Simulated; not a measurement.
System: vacancy (removed Ge) in GeSe.

Starting cell:
```yaml
crystal:
  lattice:
    - [11.19410, 0.00000, 0.00000]
    - [0.00000, 3.87970, 0.00000]
    - [0.00000, 0.00000, 4.53430]
  atoms:
    - { symbol: Ge, position: [0.12670, 0.25000, 0.12070] }
    - { symbol: Ge, position: [0.87330, 0.75000, 0.87930] }
    - { symbol: Ge, position: [0.37330, 0.75000, 0.62070] }
    - { symbol: Ge, position: [0.62670, 0.25000, 0.37930] }
    - { symbol: Se, position: [0.85260, 0.25000, 0.49930] }
    - { symbol: Se, position: [0.14740, 0.75000, 0.50070] }
    - { symbol: Se, position: [0.64740, 0.75000, 0.99930] }
    - { symbol: Se, position: [0.35260, 0.25000, 0.00070] }
```

Method: charge states of a point defect in a periodic supercell, each relaxed, energies over the elements' standard states with the Fermi level at the host's valence band top, point-charge and potential alignment terms added, no band filling term, levels over that top; plane waves with PAW datasets; energies extrapolated to zero smearing. Level: PBE, allowed.

| setting | value |
| --- | --- |
| host atoms in supercell | 32 |
| wave cutoff | 420 eV |
| k mesh | 2×2×2 |
| occupations | Gaussian |
| smearing width | 0.01 eV |
| k shift | (0.5, 0.5, 0.5) (mesh steps) |
| start displacement | 0 Å |
| defect kind | vacancy |
| removed element | Ge |
| added element | none |
| defect place | (0.1267, 0.25, 0.1207) (fraction of the host cell vector) |
| host gap | 0.88 eV |
| static dielectric xx yy zz | (18.07, 27.64, 21.18) |

What does the calculation give for the formation energy of each charge state against the Fermi level?

Of the charges run, −2 is the lowest at every Fermi level in the gap, so no transition level between them lies inside it. Of the charges run, the lowest is −2 at the valence band top, −2 at mid-gap and −2 at the conduction band bottom, 0.88 eV higher. With the Fermi level at mid-gap the formation energy is 0.4 eV against the elements' standard states.

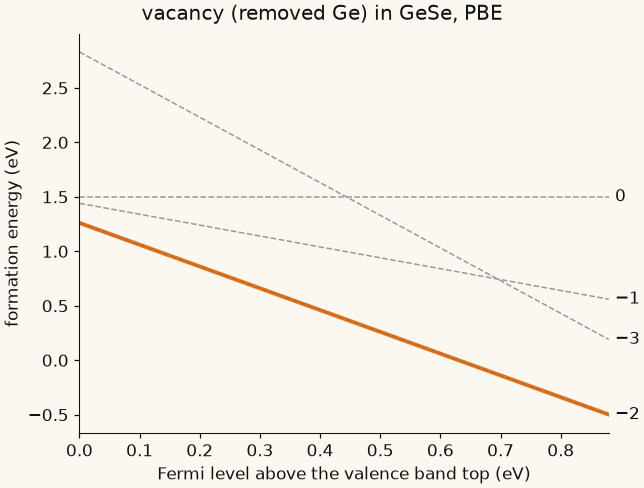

The thick line follows the lowest charge state; the axis spans the host's computed gap.

Note: a crossing between the sampled k points may be missed; bands overlap; charged cell in a neutralising background; coarse k mesh; potential alignment in doubt; small supercell; starting moments lost; symmetry that the supercell leaves at the site kept.

Wall time of the runs: PBE single point (32 atoms), 18 s on 4 threads of Arm Neoverse V1; PBE relaxation (4 runs, 31 atoms), 3.9 to 10 min each on 4 threads of Intel Xeon Platinum 8259CL (Skylake/Cascade Lake). Launch command: `dft run input.yaml --threads 4 --pin off --max-ram 10240MiB --backend cpu --events-out ev --progress --plain --runs-dir out`. The times give a sense of scale, and aren't a controlled comparison. The machines were shared, so the times are rough. The program was a development build.
